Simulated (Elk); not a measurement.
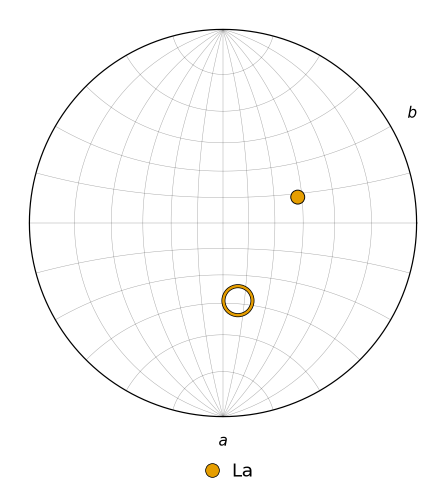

Crystal: La₂O₃, a calculation's input that goes back to an entry of the Crystallography Open Database (an earlier step may have relaxed or displaced it). Directions from one oxygen atom at (1/4, 1/4, 0) to its bonded neighbours, in stereographic projection down c (filled: above the plane of the page or in it, open: below). Symmetry computed with spglib at a tolerance of 0.002 Å; standard conventional cell.

Neighbours are counted up to 2.74 Å for La.

```cif
data_structure
_symmetry_space_group_name_H-M 'P 1'
_symmetry_Int_Tables_number 1
_cell_length_a 3.9300
_cell_length_b 3.9300
_cell_length_c 6.1200
_cell_angle_alpha 90.000
_cell_angle_beta 90.000
_cell_angle_gamma 120.000
_cell_volume 81.86
loop_
_atom_site_label
_atom_site_type_symbol
_atom_site_fract_x
_atom_site_fract_y
_atom_site_fract_z
_atom_site_occupancy
La1 La 0.33333 0.66667 0.25000 1
La2 La 0.66667 0.33333 0.75000 1
O1 O 0.25000 0.25000 0.00000 1
O2 O 0.75000 0.00000 0.00000 1
O3 O 0.00000 0.75000 0.00000 1
```

Q: How many neighbours are there, and at what angles?

A: 2: 2 La at 2.14 Å. Angles between bonds: 125° (1×).

Q: What is the site's symmetry in the crystal?

A: Point group 2 (C2), order 2: one twofold axis. In P321, No. 150 this is Wyckoff position 3e.

Run time: the calculation behind this (5 atoms in its input) took 6.1 min (wall time) on 2 threads (processor not recorded).
